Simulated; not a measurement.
System: interstitial (added H) in BN.

Structure:
```xyz
2
Lattice="1.2531 0.7235 3.2949 -1.2531 0.7235 3.2949 0.0000 -1.4469 3.2949" Properties=species:S:1:pos:R:3 pbc="T T T"
B     0.0000    0.0001    9.8817
N     0.0000    0.0000    3.2886
```

Method: charge states of a point defect in a periodic supercell, each relaxed, energies over the elements' standard states with the Fermi level at the host's valence band top, point-charge and potential alignment terms added, no band filling term, levels over that top; plane waves with PAW datasets; energies extrapolated to zero smearing. Level: PBE with D3(BJ), allowed.

| setting | value |
| --- | --- |
| host atoms in supercell | 32 |
| wave cutoff | 420 eV |
| k mesh | 2×2×2 |
| occupations | Gaussian |
| smearing width | 0.01 eV |
| k shift | (0.5, 0.5, 0.5) (mesh steps) |
| start displacement | 0.06 Å |
| defect kind | interstitial |
| removed element | none |
| added element | H |
| defect place | (0.4375, 0.5, 0.625) (fraction of the host cell vector) |
| host gap | 4.161 eV |
| static dielectric xx yy zz | (6.6, 6.6, 3.09) |

Describe the result: the formation energy of each charge state against the Fermi level.

The stable charge changes at 2.27 eV (+1/−1) above the valence band top. The lowest state is +1 at the valence band top, +1 at mid-gap and −1 at the conduction band bottom, 4.16 eV higher. Charge 0 is never the lowest although its neighbours on both sides are, a negative-U behaviour. With the Fermi level at mid-gap the formation energy is 1.8 eV against the elements' standard states.

```tsv
charge	formation energy with the Fermi level at the valence band top (eV)
+1	-0.26
0	2.42
-1	4.27
```

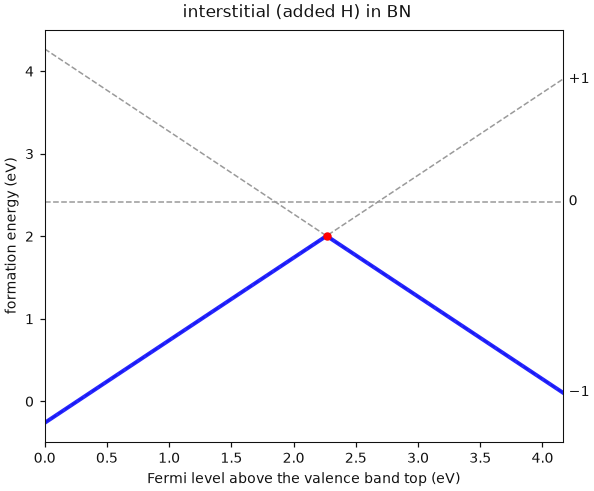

The thick line follows the lowest charge state; the axis spans the host's computed gap.

Caveats: a crossing between the sampled k points may be missed; charged cell in a neutralising background; coarse k mesh; potential alignment in doubt; random start near the defect, other minima possible; small supercell.

Wall-clock times: PBE+D3(BJ) single point (32 atoms), 1.3 s on 4 threads of Intel Xeon Platinum 8259CL (Skylake/Cascade Lake); PBE+D3(BJ) relaxation (3 runs, 33 atoms), 30 s to 2.2 min each on 4 threads of Arm Neoverse V1. Launch command: `dft run input.yaml --threads 4 --pin off --max-ram 10240MiB --backend cpu --events-out ev --progress --plain --runs-dir out`. The times give a sense of scale, and aren't a controlled comparison. The machines were shared, and the program was a development build.
